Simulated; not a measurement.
A series of calculations on TiO2

Part 1: Relaxation

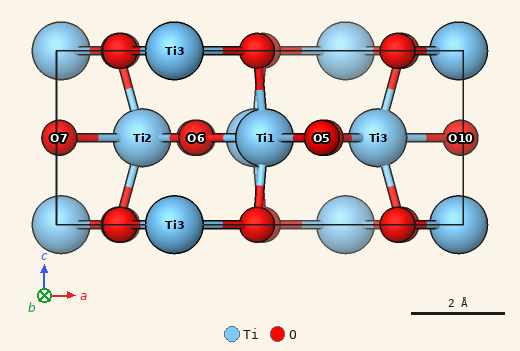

This is the input geometry for a relaxation of a crystal of TiO2 (set up in I4/m). The picture is a ball-and-stick view of the conventional cell (2 times the calculation's cell), seen along the b axis. Lengths and directions refer to the drawn axes.

Case: relaxed at 2 GPa.

Level of theory: DFT PBE, scalar-relativistic, plane waves, PAW.

Input file:
```yaml
crystal:
  lattice:
    - [-4.3765861693, 4.3765861693, 1.8704283888]
    - [4.3765861693, -4.3765861693, 1.8704283888]
    - [4.3765861693, 4.3765861693, -1.8704283888]
  atoms:
    - { symbol: Ti, position: [0.28971502, 0.0113836866, 0.3010987067] }
    - { symbol: Ti, position: [0.0113836866, 0.71028498, 0.7216686666] }
    - { symbol: Ti, position: [0.9886163134, 0.28971502, 0.2783313334] }
    - { symbol: Ti, position: [0.71028498, 0.9886163134, 0.6989012933] }
    - { symbol: O, position: [0.4928935817, 0.1524580986, 0.6453516803] }
    - { symbol: O, position: [0.1615537427, 0.8438900605, 0.0054438032] }
    - { symbol: O, position: [0.1524580986, 0.5071064183, 0.6595645168] }
    - { symbol: O, position: [0.1561099395, 0.1615537427, 0.3176636822] }
    - { symbol: O, position: [0.8438900605, 0.8384462573, 0.6823363178] }
    - { symbol: O, position: [0.8475419014, 0.4928935817, 0.3404354832] }
    - { symbol: O, position: [0.8384462573, 0.1561099395, 0.9945561968] }
    - { symbol: O, position: [0.5071064183, 0.8475419014, 0.3546483197] }
basis:
  ecutwfc: 420
kpoints:
  mp_grid: { grid: [8, 8, 8] }
hamiltonian:
  xc: pbe
scf:
  occupations: { method: gaussian, width: 0.02 }
output:
  forces: true
  stress: true
  eigenvalues: true
relax:
  adjacent_minimum: "off"
  f_tol: 0.008
  max_steps: 50
  cell: { stress_tol: 0.08, p_target: 2.0 }
```

Command:
```bash
dft run input.yaml --threads 2 --pin off --max-ram 5120MiB --backend cpu --events-out ev --progress --plain --runs-dir out
```

Question: Predict the outcome.

Answer: The energy falls by 1.8 meV per atom in 6 accepted moves (8 points after the start). With the target pressure of 2 GPa, the enthalpy E + pV changes by −0.8 meV per atom. The largest force component goes from 0.17 to 0.00097 eV/Å. The pressure goes from 3.88 to 2.00 GPa. At 2 points the geometry stayed and the basis and grid were re-selected for the new cell (energy shift of 0.3 meV per atom at most each time). The largest moves relative to the cell, 0.017 Å, are those of O5, O7, O10 and O12. O7 goes roughly along −a. Largest moves by element: O 0.017 Å, Ti 0.011 Å. Cell: a = b 8.753 → 8.757 Å (0.0 %), c 3.741 → 3.763 Å (+0.6 %). Volume +0.7 %. Some distances before and after: Ti1–O8 1.759 → 1.773 Å, Ti1–O5 2.165 → 2.178 Å, Ti1–O10 1.944 → 1.952 Å. The space group stays I4/m (No. 87).

Step by step:

```tsv
step	E − E(0), meV/atom	largest force component, eV/Å	pressure, GPa	volume, Å³/atom	note
0	0.00	0.1689	3.88	11.942	
1	-1.23	0.0674	2.51	12.013	
2	-1.52	0.0154	1.97	12.035	
3	-1.43	0.0188	2.09	12.020	
4	-1.48	0.0130	1.97	12.024	
5	-1.47	0.0047	1.98	12.022	
6	-1.81	0.0046	2.04	12.022	same geometry, new basis
7	-1.83	0.0010	2.00	12.024	
8	-1.84	0.0010	2.00	12.024	same geometry, new basis
```

Part 2: Relaxation

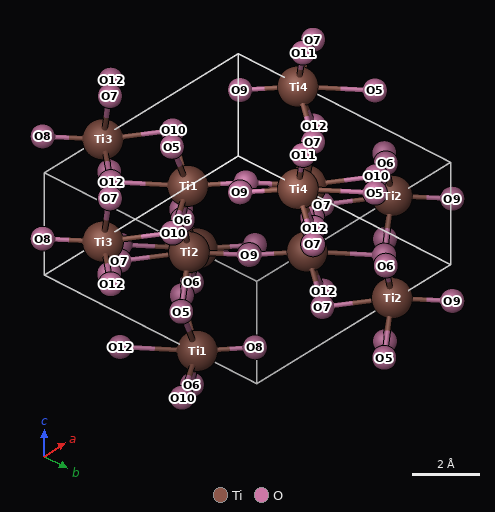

This is the input geometry for a relaxation of solid TiO₂ (set up in I4/m). The picture is a ball-and-stick view of the conventional cell (2 times the calculation's cell), seen from a free direction. Lengths and directions refer to the drawn axes.

Case: relaxed at 5 GPa.

Theory: DFT PBE, scalar-relativistic, plane waves, PAW.

The input:
```yaml
crystal:
  lattice:
    - [-4.3523317789, 4.3523317789, 1.8704679232]
    - [4.3523317789, -4.3523317789, 1.8704679232]
    - [4.3523317789, 4.3523317789, -1.8704679232]
  atoms:
    - { symbol: Ti, position: [0.2905170243, 0.0104764694, 0.3009934937] }
    - { symbol: Ti, position: [0.0104764694, 0.7094829757, 0.7199594452] }
    - { symbol: Ti, position: [0.9895235306, 0.2905170243, 0.2800405548] }
    - { symbol: Ti, position: [0.7094829757, 0.9895235306, 0.6990065063] }
    - { symbol: O, position: [0.4948632943, 0.1522403291, 0.6471036234] }
    - { symbol: O, position: [0.1623317748, 0.8433850444, 0.0057168192] }
    - { symbol: O, position: [0.1522403291, 0.5051367057, 0.6573770348] }
    - { symbol: O, position: [0.1566149556, 0.1623317748, 0.3189467304] }
    - { symbol: O, position: [0.8433850444, 0.8376682252, 0.6810532696] }
    - { symbol: O, position: [0.8477596709, 0.4948632943, 0.3426229652] }
    - { symbol: O, position: [0.8376682252, 0.1566149556, 0.9942831808] }
    - { symbol: O, position: [0.5051367057, 0.8477596709, 0.3528963766] }
basis:
  ecutwfc: 420
kpoints:
  mp_grid: { grid: [8, 8, 8] }
hamiltonian:
  xc: pbe
scf:
  occupations: { method: gaussian, width: 0.02 }
output:
  forces: true
  stress: true
  eigenvalues: true
  write_density: true
  write_potential: true
  elf: true
  volumetric_format: npy
relax:
  adjacent_minimum: "off"
  f_tol: 0.008
  max_steps: 50
  cell: { stress_tol: 0.08, p_target: 5.0 }
```

Command:
```bash
dft run input.yaml --threads 2 --pin off --max-ram 5120MiB --backend cpu --events-out ev --progress --plain --runs-dir out
```

Q: Where does the relaxation end?

A: Over 6 accepted moves (9 points after the start) the energy falls by 0.9 meV per atom. With the target pressure of 5 GPa, the enthalpy E + pV changes by −0.4 meV per atom. The largest force component goes from 0.15 to 0.00043 eV/Å. The pressure goes from 5.78 to 5.00 GPa. The line search rejected the trial step at point 7 of the run, counted from 0. At 2 points the geometry stayed and the basis and grid were re-selected for the new cell (energy shift of 0.1 meV per atom at most each time). The largest moves relative to the cell, 0.018 Å, are those of O5, O7, O10 and O12. O5 goes along −b. Largest moves by element: O 0.018 Å, Ti 0.013 Å. Cell: a = b 8.705 → 8.691 Å (−0.2 %), c 3.741 → 3.758 Å (+0.4 %). Volume +0.1 %. Among the contacts that change: Ti1–O12 2.344 → 2.313 Å, Ti1–O8 1.762 → 1.774 Å, Ti1–O5 2.165 → 2.174 Å, Ti1–Ti2 3.188 → 3.180 Å. The space group stays I4/m (No. 87).

Part 3: Series

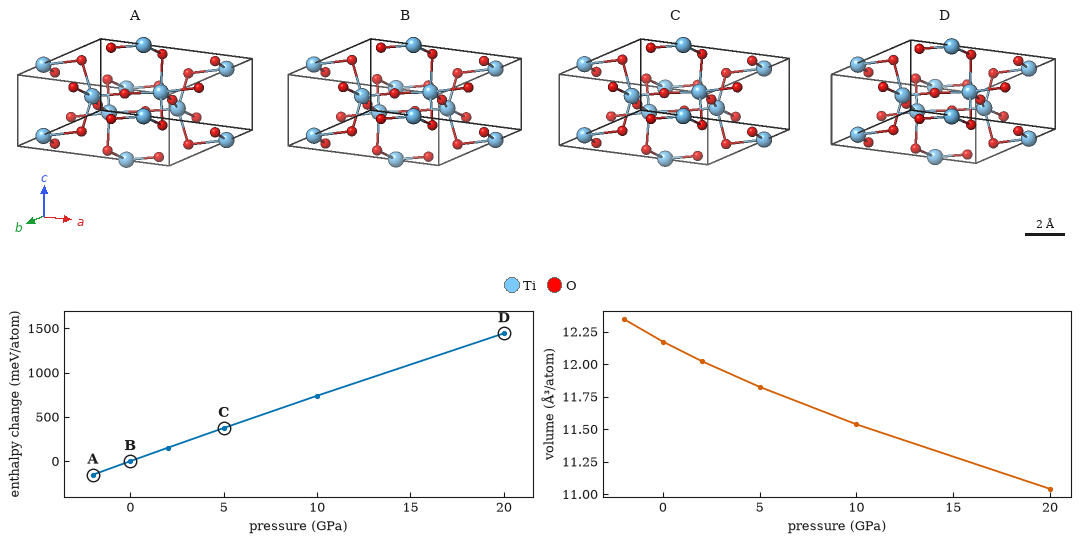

Members of a series of calculations on a crystal of TiO$_{2}$ (set up in I4/m), marked on the first curve. A ball-and-stick model of the conventional cell (2 times the calculation's cell), seen from a free direction. Lengths and directions refer to the drawn axes.

Level of theory: DFT PBE, scalar-relativistic, plane waves, PAW. Set-up: plane-wave cutoff 420 eV; k-point mesh 8 × 8 × 8; occupations gaussian; smearing width 0.02 eV; no spin polarisation.

How does the crystal respond to pressure?

The structure is relaxed at several pressures. A (pressure −2.0 GPa): enthalpy change −153 meV/atom, volume 12.35 Å³ per atom. B (pressure 0.0 GPa): enthalpy change 0.0 meV/atom, volume 12.17 Å³ per atom. C (pressure 5.0 GPa): enthalpy change 374 meV/atom, volume 11.83 Å³ per atom. D (pressure 20.0 GPa): enthalpy change 1443 meV/atom, volume 11.04 Å³ per atom. The rest compares A with D. Cell: a = b 8.873 → 8.459 Å (−4.7 %), c 3.764 → 3.703 Å (−1.6 %). Volume −10.6 %. Near-neighbour distances before and after: O–Ti 2.446 → 2.272 Å, O–Ti 2.182 → 2.078 Å, O–Ti 1.874 → 1.807 Å.

Run times: 6 of the runs behind this (inputs of 12 atoms) took 2.1 to 6.4 min of wall time each (median 3.4 min), on 2 threads of Intel Xeon Platinum 8259CL (Skylake/Cascade Lake). Among them: PBE cell relaxation, 6.4 min. The hosts were shared, and the program was a development build.
